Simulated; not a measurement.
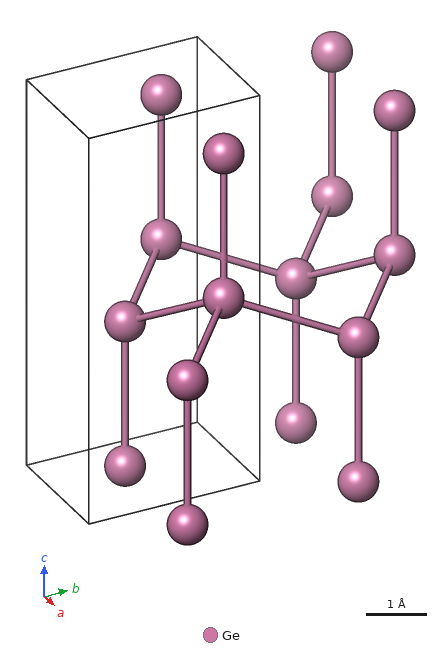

The starting point is solid Ge (set up in P6_3/mmc). The picture is a ball-and-stick view of the cell of the calculation, repeated 2 × 2 × 1 with one cell outlined, seen slightly off an axis.

Method: DFT PBE, scalar-relativistic, plane waves, PAW. Set-up: plane-wave cutoff 420 eV; occupations gaussian; smearing width 0.1 eV; no spin polarisation. The k-mesh is chosen for each cell (12×12×6, 12×12×8).

The variant: Every germanium atom is replaced by iridium, which gives Ir. Cell and atoms are relaxed again (to zero pressure within 0.1 GPa, forces under 0.01 eV/Å).

Question: What does the calculation give for the changed structure?

Answer: The volume per atom goes from 23.86 to 21.70 Å³. Cell: a = b 4.058 → 3.965 Å (−2.3 %), c 6.693 → 6.375 Å (−4.7 %). Volume −9.0 %. The space group stays P6_3/mmc (No. 194).

The changed structure in the same view:

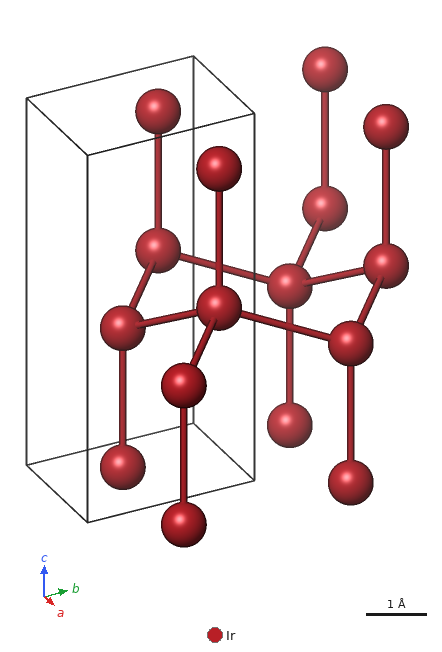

Time and hardware: of two of the runs behind this (PBE cell relaxation; inputs of 4 atoms), the shorter took 22 s of wall time and the longer 51 s, on one thread of Arm Neoverse V2. The hosts were shared, and the program was a development build.
